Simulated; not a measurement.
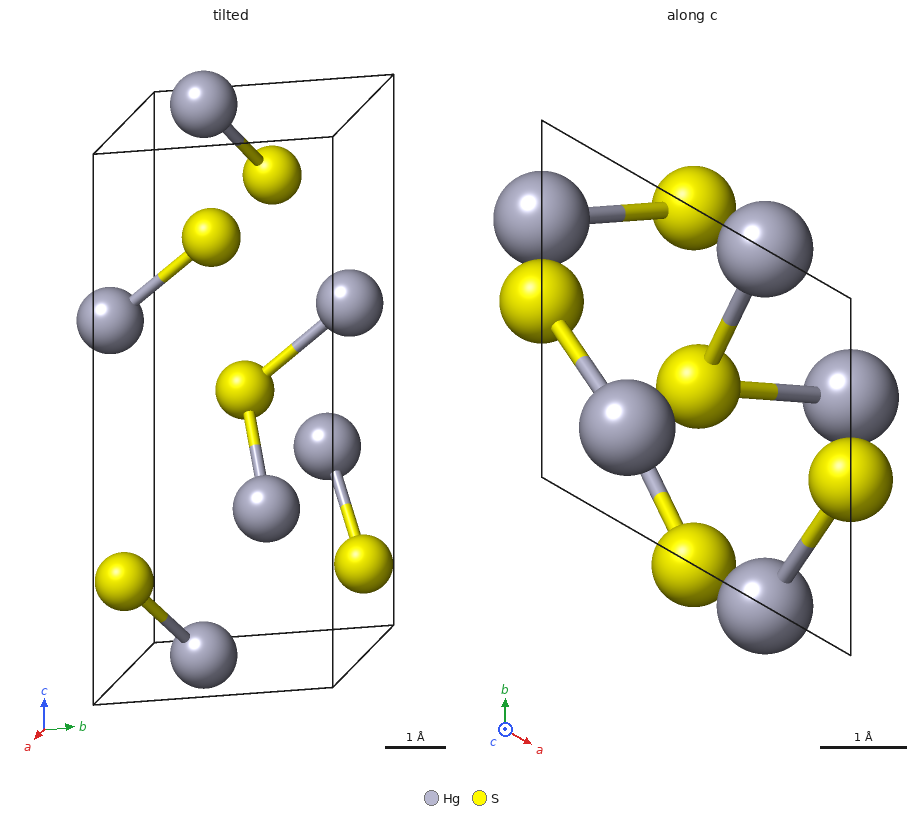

Structure drawing (ball-and-stick), viewed slightly off an axis and along the c axis. The lines enclose the conventional unit cell; boundary atoms appear with their images.

HgS, space group P3_221 (No. 154), a = 4.161 Å, b = 4.161 Å, c = 9.533 Å, α = 90.00°, β = 90.00°, γ = 120.00°. Provenance: a structure based on an entry of the Crystallography Open Database. Earlier steps of the study may have refined or changed the cell and positions. A calculation with the program used it as input.

This one geometry was computed with an electronic-structure code (DFT, plane waves, PAW) at three levels of theory: HSE06, r2SCAN and PBE.

Which level gives the highest pressure at this volume, and what does that say about its equilibrium volume?

Answer. Highest: PBE (3.0 GPa), which points to the largest equilibrium volume. Lowest, with the smallest volume: HSE06 (1.2 GPa) and r2SCAN (1.2 GPa). Levels within 0.5 GPa of each other can't be told apart.

How does the band gap change with the level of theory?

Answer. PBE: a gap of 1.38 eV, indirect; r2SCAN: a gap of 1.66 eV, indirect; HSE06: a gap of 2.21 eV, indirect.

Collect the results in a table.

Answer.
| level | cutoff (eV) | k-mesh of the run's cell | gap (eV) | pressure (GPa) |
| --- | --- | --- | --- | --- |
| HSE06 | 420 | 6×6×2 | 2.21 | 1.2 |
| r2SCAN | 500 | 12×12×4 | 1.66 | 1.2 |
| PBE | 420 | 12×12×4 | 1.38 | 3.0 |

Gaps are taken on the k-mesh, the band path or extra points of each run.

Wall time of the runs with 6 atoms in the input: PBE single point, 16 s; r2SCAN single point, 32 s; HSE06 single point, 3.9 min. They ran on 4 threads of Intel Xeon at 2.5 GHz (Skylake/Cascade Lake). Launch command: `dft run input.yaml --threads 4 --pin off --max-ram 4608MiB --backend cpu --events-out ev --progress --plain --runs-dir out`. The times give a sense of scale, and aren't a controlled comparison. The hosts were shared, and the program was a development build.
